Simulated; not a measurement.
```
Bi Se
1.0
     4.11519    0.00000    0.00000
    -2.05760    3.56386    0.00000
     0.00000    0.00000   28.44381
Bi Se
6 9
Direct
  0.33333 0.66667 0.26587
  0.00000 0.00000 0.59920
  0.66667 0.33333 0.93253
  0.33333 0.66667 0.06747
  0.00000 0.00000 0.40080
  0.66667 0.33333 0.73413
  0.66667 0.33333 0.12163
  0.33333 0.66667 0.45497
  0.00000 0.00000 0.78830
  0.00000 0.00000 0.21170
  0.66667 0.33333 0.54503
  0.33333 0.66667 0.87837
  0.00000 0.00000 0.00000
  0.66667 0.33333 0.33333
  0.33333 0.66667 0.66667
```

Space group R-3m; not relaxed (largest force 0.3 eV/Å); computed pressure about 6 GPa in this cell.

These are results of an electronic-structure code, Kohn-Sham DFT of a periodic cell, RPBE, built-in PAW, not measurements.

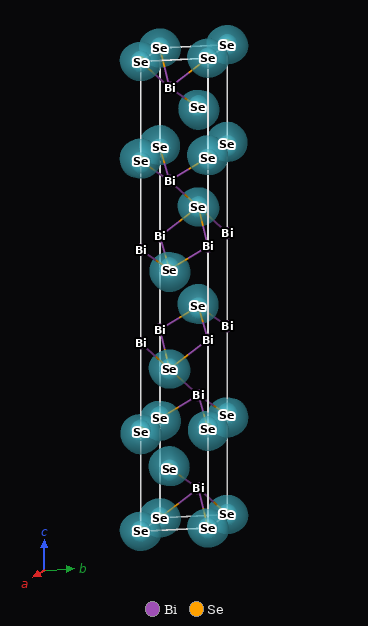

Bi2Se3. Isosurface of the electron localisation function at 0.7 (cyan), seen slightly off an axis. Core shells and regions of very low density are left out. Sticks mark near contacts.

Core electrons are frozen (PAW), and the valence fields are smoothed inside the atomic spheres.

Q: Where are the electrons localised?

A: The ELF exceeds this value in nine regions wrapped around Se (the valence shell of each), counted in one cell of 15 atoms. Regions shared between cells count once. Profiles from the grid: Bi–Se (2.83 Å): the ELF is about 0.45 at the midpoint and 0.35 at its lowest between the atoms. Bi–Se (3.05 Å): the ELF is about 0.30 at the midpoint.

The RPBE single point behind this (5 atoms in its input) took 18 s (wall time) on 2 threads of Arm Neoverse V1, with a peak memory of 0.62 GiB. Launch command: `dft run input.yaml --threads 2 --pin off --max-ram 5120MiB --backend cpu --events-out ev --progress --plain --runs-dir out`. The host was shared, and the program was a development build.
